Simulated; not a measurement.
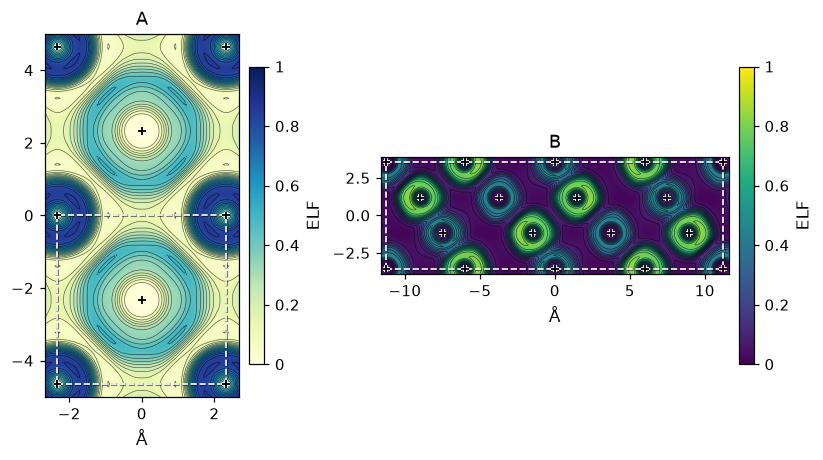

The electron localisation function of 2 systems, each on a plane through atoms (crosses mark nuclei in the plane).

All numbers below come from DFT r2SCAN, scalar-relativistic, plane waves, PAW.

System 1: TlBiSe2, the (110) plane of the conventional cell. Space group R-3m; a structure from a database of computed crystals, not necessarily the ambient phase; changed on purpose from its base cell (functional r2SCAN, strained and moved within the space group); not relaxed (largest force 1.7 eV/Å); computed pressure about 9 GPa in this cell.

```cif
data_structure
_symmetry_space_group_name_H-M 'P 1'
_symmetry_Int_Tables_number 1
_cell_length_a 4.0981
_cell_length_b 4.0981
_cell_length_c 22.4587
_cell_angle_alpha 90.000
_cell_angle_beta 90.000
_cell_angle_gamma 120.000
_cell_volume 326.65
loop_
_atom_site_label
_atom_site_type_symbol
_atom_site_fract_x
_atom_site_fract_y
_atom_site_fract_z
_atom_site_occupancy
Tl1 Tl 0.33333 0.66667 0.16667 1
Tl2 Tl 0.00000 0.00000 0.50000 1
Tl3 Tl 0.66667 0.33333 0.83333 1
Bi1 Bi 0.00000 0.00000 0.00000 1
Bi2 Bi 0.66667 0.33333 0.33333 1
Bi3 Bi 0.33333 0.66667 0.66667 1
Se1 Se 0.66667 0.33333 0.06592 1
Se2 Se 0.33333 0.66667 0.39926 1
Se3 Se 0.00000 0.00000 0.73259 1
Se4 Se 0.00000 0.00000 0.26741 1
Se5 Se 0.66667 0.33333 0.60074 1
Se6 Se 0.33333 0.66667 0.93408 1
```

System 2: YSn3, the (010) plane of the conventional cell. Space group Pm-3m; changed on purpose from its base cell (functional r2SCAN, strained and moved within the space group); computed pressure about 2 GPa in this cell; computed without spin polarisation.

```
Y Sn
1.0
     4.64920    0.00000    0.00000
     0.00000    4.64920    0.00000
     0.00000    0.00000    4.64920
Y Sn
1 3
Direct
  0.00000 0.00000 0.00000
  0.00000 0.50000 0.50000
  0.50000 0.00000 0.50000
  0.50000 0.50000 0.00000
```

Match each panel to its system.

Answer. Panel A is system 2, YSn3: the plane holds Y and Sn. Y–Sn (3.29 Å): the ELF peaks at about 0.50 in the valence shell of Sn, 1.4 Å from its nucleus, and drops to about 0.10 between the two atoms; no localised pair shows between them. Panel B is system 1, TlBiSe2: the plane holds Tl, Bi and Se. Bi–Se (2.79 Å): the ELF is about 0.40 at the midpoint.

Run times: of two timed runs behind this (r2SCAN single point; inputs of 4 atoms), the shorter took 56 s of wall time and the longer 3.5 min, on one thread (processor not recorded). Launch command: `dft run input.yaml --threads 1 --pin off --max-ram 1331MiB --backend cpu --events-out ev --progress --plain --runs-dir out`. The program was a development build.
